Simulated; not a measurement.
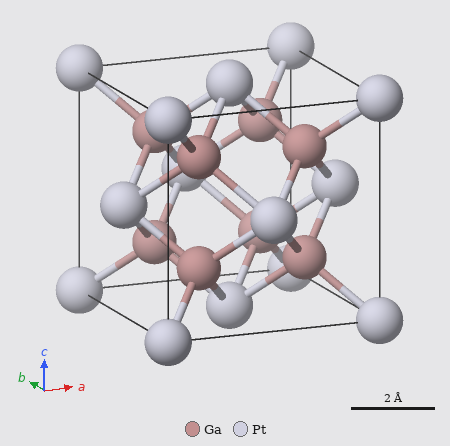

Shown here is a ball-and-stick view of the crystal, taken slightly off an axis. Lines trace the edges of the conventional unit cell. Cell: a = 5.561 Å, b = 5.561 Å, c = 5.561 Å, α = 90.00°, β = 90.00°, γ = 90.00°.

The structure is one of Ga₂Pt. Symmetry: Fm-3m (No. 225), face-centred cubic lattice. In terms of structure types, this is fluorite (CaF₂ type). The cell comprises 4 formula units: 8 Ga, 4 Pt. Ga is coordinated by four Pt in a tetrahedral arrangement at about 2.4 Å. Pt bonds to eight Ga in a cubic arrangement at about 2.4 Å. The bonds build a three-dimensional framework.

It goes back to a structure as deposited in the Crystallography Open Database. It was relaxed with DFT PBEsol, scalar-relativistic, plane waves, PAW under a constraint or pressure on the cell, so some stress remains.

At this level of theory the run's own cell isn't at rest (compressed, at 40 GPa), so its distances can differ from those at equilibrium, the more so the softer the solid.

Run time: the run behind this (3 atoms in its input) needed 31 s of wall time on one thread (processor not recorded). The program was a development build.
